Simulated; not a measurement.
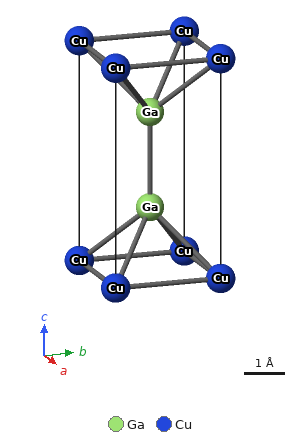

Normal modes of a crystal of Ga2Cu, space group P4/mmm (No. 123), at the zone centre. A ball-and-stick model of the cell of the calculation, seen slightly off an axis.

These are results of an electronic-structure code, DFT PBEsol, scalar-relativistic, plane waves, PAW, not measurements. Set-up: plane-wave cutoff 420 eV; k-point mesh 16 × 16 × 8; occupations fermi dirac; smearing width 0.15 eV; no spin polarisation.

The frequencies depend somewhat on the k-mesh and the smearing.

### Give the spectrum at this point.

The calculation's cell holds 3 atoms, so there are 6 optical modes, in 4 levels. The optical modes span E_g + E_u + A₂u + A₁g. No level is unstable.

```tsv
level	symmetry	frequency (cm⁻¹)	activity
1	E_g	72	Raman-active
2	E_u	149	infrared-active
3	A₂u	191	infrared-active
4	A₁g	239	Raman-active
```

The crystal is a metal, so free carriers screen the infrared response.

The displacement patterns (one member of each degenerate set):

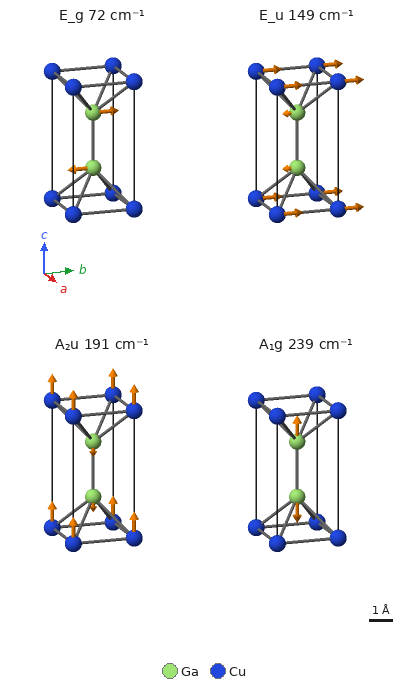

A run of the PBEsol phonon calculation behind this took 3.9 min of wall time on one thread of Arm Neoverse V2, with a peak memory of 1.9 GiB. Command: `dft run input.yaml --threads 1 --pin off --max-ram 3072MiB --backend cpu --events-out ev --progress --plain --runs-dir out`. The host was shared, and the program was a development build.
